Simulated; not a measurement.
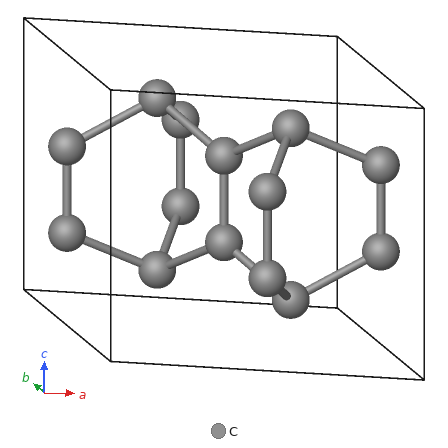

System: C, space group P6/mmm (No. 191). The picture shows the conventional cell.

Structure:
```xyz
10
Lattice="4.8242 0.0000 0.0000 -2.4121 4.1779 0.0000 0.0000 0.0000 4.1546" Properties=species:S:1:pos:R:3 pbc="T T T"
C     2.4121    1.3926    0.7642
C     0.0000    2.7853    0.7642
C     2.4121    1.3926    3.3904
C     0.0000    2.7853    3.3904
C     1.2061    2.0889    1.4156
C    -1.2061    2.0889    1.4156
C     2.4121    0.0000    1.4156
C     1.2061    2.0889    2.7390
C     2.4121    0.0000    2.7390
C    -1.2061    2.0889    2.7390
```

One of the inputs:
```
crystal:
  lattice:
    - [4.8244064043, 0.0, 0.0]
    - [-2.4122032022, 4.1780585043, 0.0]
    - [0.0, 0.0, 4.1540084063]
  atoms:
    - { symbol: C, position: [0.6666666667, 0.3333333333, 0.1839665756] }
    - { symbol: C, position: [0.3333333333, 0.6666666667, 0.1839665756] }
    - { symbol: C, position: [0.6666666667, 0.3333333333, 0.8160334244] }
    - { symbol: C, position: [0.3333333333, 0.6666666667, 0.8160334244] }
    - { symbol: C, position: [0.5, 0.5, 0.3407221799] }
    - { symbol: C, position: [0.0, 0.5, 0.3407221799] }
    - { symbol: C, position: [0.5, 0.0, 0.3407221799] }
    - { symbol: C, position: [0.5, 0.5, 0.6592778201] }
    - { symbol: C, position: [0.5, 0.0, 0.6592778201] }
    - { symbol: C, position: [0.0, 0.5, 0.6592778201] }
basis:
  ecutwfc: 500
kpoints:
  mp_grid: { grid: [12, 12, 8] }
hamiltonian:
  xc: r2scan
scf:
  occupations: { method: gaussian, width: 0.1 }
output:
  forces: true
  stress: true
  eigenvalues: true
  write_density: true
  write_potential: true
  elf: true
  volumetric_format: npy
relax:
  adjacent_minimum: "off"
  f_tol: 0.005
  max_steps: 80
  cell: { stress_tol: 0.05 }
```

Command:
```bash
dft run input.yaml --threads 2 --pin off --max-ram 5120MiB --backend cpu --events-out ev --progress --plain --runs-dir out
```

Calculation: third-order Birch-Murnaghan fit to density functional energies at scaled volumes of the given relaxed cell, shape and atoms relaxed at each volume; energies count from the fitted minimum; plane waves with PAW datasets, Γ-centred k mesh. Level: r2SCAN, no spin polarisation.

wave cutoff 500 eV; k mesh 12×12×8; occupations Gaussian; smearing width 0.1 eV.

What does the calculation give for the energy above the minimum against volume? The volume takes the values 7.369, 7.620, 7.871, 8.122, 8.374, 8.625, 8.876, 9.211 Å³/atom.

A third-order Birch–Murnaghan fit gives V0 = 8.37 Å³/atom, B0 = 251 GPa and B′ = 3.4. The energy above the minimum is 113.9 meV/atom at volume 7.369 Å³/atom and 56.8 meV/atom at 9.211 Å³/atom; the lowest computed point is at volume 8.374 Å³/atom (0.0 meV/atom), in a single well.

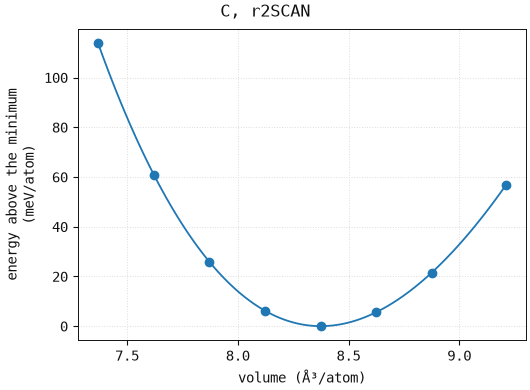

Note: a crossing between the sampled k points may be missed.

Wall times with 10 atoms in the input, where recorded: r2SCAN cell relaxation, 42 s; r2SCAN fixed-volume relaxation (7 runs), 63 to 81 s each. They ran on 2 threads of Arm Neoverse V2. Each time covers all that its run computed. The hosts were shared, so the times are rough. The program was a development build.
